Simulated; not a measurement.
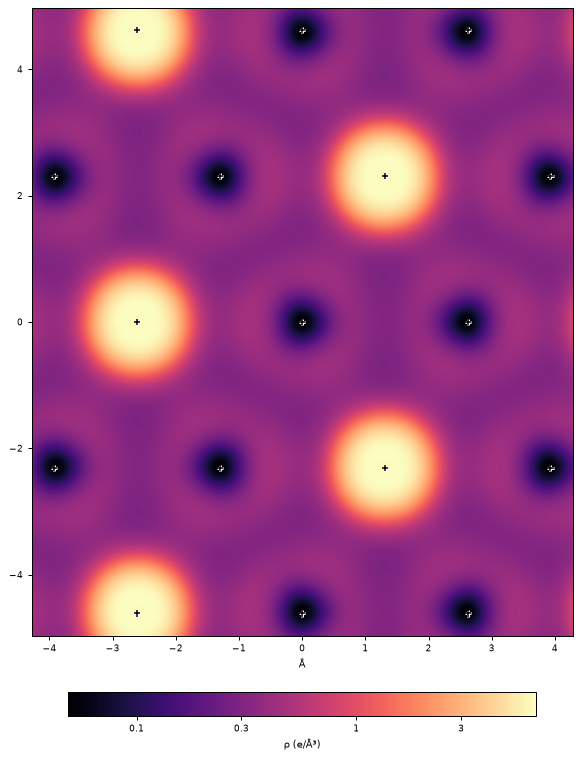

The valence charge density (pseudo) on a plane through atoms (crosses mark nuclei in the plane).

Level of theory: DFT, PBE, PAW with the program's default frozen-core files, scalar-relativistic.

Candidates:
A. Si2Mo, a = 3.26 Å, b = 3.26 Å, c = 7.86 Å, α = 90.00°, β = 90.00°, γ = 90.00°. Space group I4/mmm; changed on purpose from its base cell (equal xx and yy strain of +2 %, PAW files); not relaxed (largest force 0.3 eV/Å); computed pressure about −5 GPa in this cell; computed without spin polarisation.
B. ZnO, a = 3.21 Å, b = 3.25 Å, c = 5.20 Å, α = 88.29°, β = 87.64°, γ = 61.28°. Space group P1; changed on purpose from its base cell (equal xy, yz and zx shear strains of -3 %, PAW files); not relaxed (largest force 0.5 eV/Å); computed pressure about 5 GPa in this cell.
C. MnO, a = 4.53 Å, b = 4.53 Å, c = 4.53 Å, α = 90.00°, β = 90.00°, γ = 90.00°. Space group Fm-3m; computed pressure about −6 GPa in this cell; spin-polarised.

Q: Which candidate gave the map?

A: Candidate A: Si2Mo on the (110) plane of the conventional cell, which holds Si and Mo. Si–Mo (2.62 Å): ρ at the midpoint is about 0.39 e/Å³.

Cost: 3 timed runs behind this (inputs of 2 to 4 atoms) needed 9.8 to 67 s of wall time each, on one thread of Arm Neoverse V1 or Intel Xeon Platinum 8488C (Sapphire Rapids). The hosts were shared with other jobs. The program was a development build.
